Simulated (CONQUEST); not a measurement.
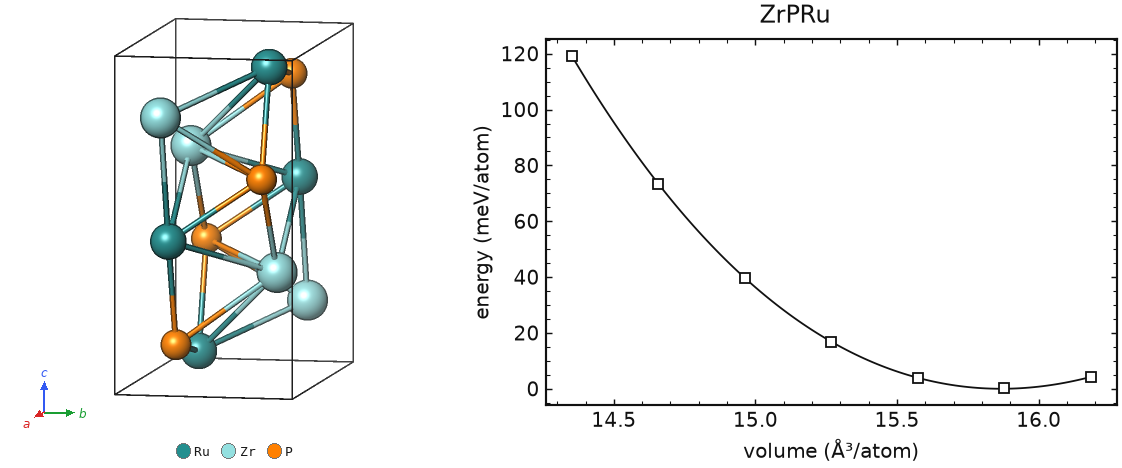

The plot gives the computed energy against volume for ZrPRu, space group Pnma (No. 62). The conventional cell is drawn beside the plot.

Structure:
```cif
data_structure
_symmetry_space_group_name_H-M 'P 1'
_symmetry_Int_Tables_number 1
_cell_length_a 3.8828
_cell_length_b 6.4515
_cell_length_c 7.3137
_cell_angle_alpha 90.000
_cell_angle_beta 90.000
_cell_angle_gamma 90.000
_cell_volume 183.21
loop_
_atom_site_label
_atom_site_type_symbol
_atom_site_fract_x
_atom_site_fract_y
_atom_site_fract_z
_atom_site_occupancy
Ru1 Ru 0.75000 0.65089 0.06099 1
Ru2 Ru 0.75000 0.15089 0.43901 1
Ru3 Ru 0.25000 0.84911 0.56099 1
Ru4 Ru 0.25000 0.34911 0.93901 1
Zr1 Zr 0.25000 0.47895 0.31829 1
Zr2 Zr 0.75000 0.02105 0.81829 1
Zr3 Zr 0.25000 0.97895 0.18171 1
Zr4 Zr 0.75000 0.52105 0.68171 1
P1 P 0.75000 0.77598 0.37939 1
P2 P 0.75000 0.27598 0.12061 1
P3 P 0.25000 0.22402 0.62061 1
P4 P 0.25000 0.72402 0.87939 1
```

Method: DFT in numerical atomic orbitals with pseudopotentials, no spin polarisation; energies at scaled volumes of the given cell, shape and fractions fixed, counted from the fit's minimum, third-order Birch-Murnaghan fit (CONQUEST 1.3). Level: PBE.

k mesh 7×4×4; occupations Fermi–Dirac; smearing width 0.05 eV; potentials PseudoDojo NC PBE; program settings basis DZ, grid points 40,64,72.

From this curve and the settings, what does the calculation give for the pressure at the same points?

The pressure falls from 27.78 GPa at volume 14.35 Å³/atom to −4.06 GPa at 16.18 Å³/atom, and changes sign near 15.86 Å³/atom.

| volume (Å³/atom) | pressure (GPa) |
| --- | --- |
| 14.35 | 27.78 |
| 14.66 | 20.67 |
| 14.96 | 14.67 |
| 15.27 | 9.38 |
| 15.57 | 4.16 |
| 15.88 | −0.24 |
| 16.18 | −4.06 |

Note: small atomic basis; the atomic fractions, and in a volume scan the shape, are frozen while scaling, which makes layered, chain and framework solids too stiff.

Timing: the PBE equation of state behind this took 12 min of wall time on one thread of AMD EPYC 9R45 (Zen 5). The host was shared, so the time is rough.
